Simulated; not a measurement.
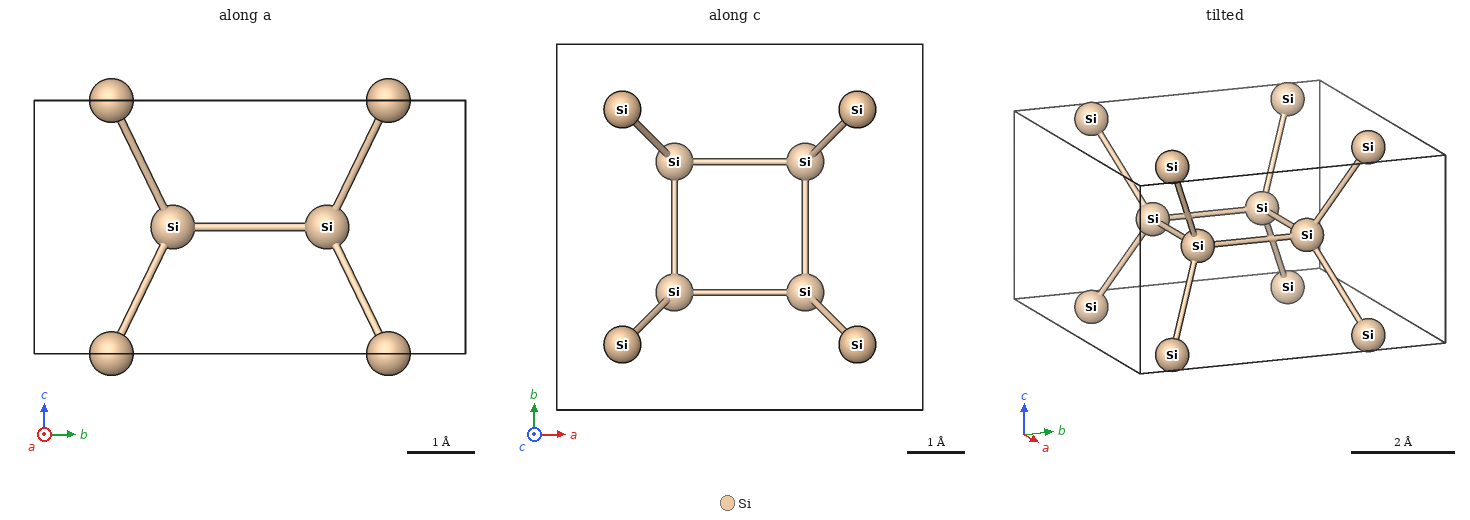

A ball-and-stick rendering, viewed along the a axis, along the c axis and slightly off an axis. One conventional unit cell is framed, with atoms on its boundary repeated. Cell: a = 6.451 Å, b = 6.451 Å, c = 3.787 Å, α = 90.00°, β = 90.00°, γ = 90.00°.

What is this?

- The element is silicon.
- Space group I4/mmm (No. 139), lattice body-centred tetragonal.
- The cell holds eight atoms.
- Si is surrounded by four Si in a distorted tetrahedral arrangement at about 2.3 Å.
- The bonds build a three-dimensional framework.

Provenance: a structure listed in the Materials Project. The cell was then strained or its atoms displaced on purpose. The program was used for an electronic-structure calculation on it.

At this level of theory the cell isn't at rest (compressed, at 5 GPa), so its distances can differ from those at equilibrium, the more so the softer the solid.

Timing: the LDA single point behind this (4 atoms in its input) took 12 s (wall time) on one thread of Intel Xeon at 2.5 GHz (Skylake/Cascade Lake), with a peak memory of 0.38 GiB. The host was shared with other jobs. The program was a development build.
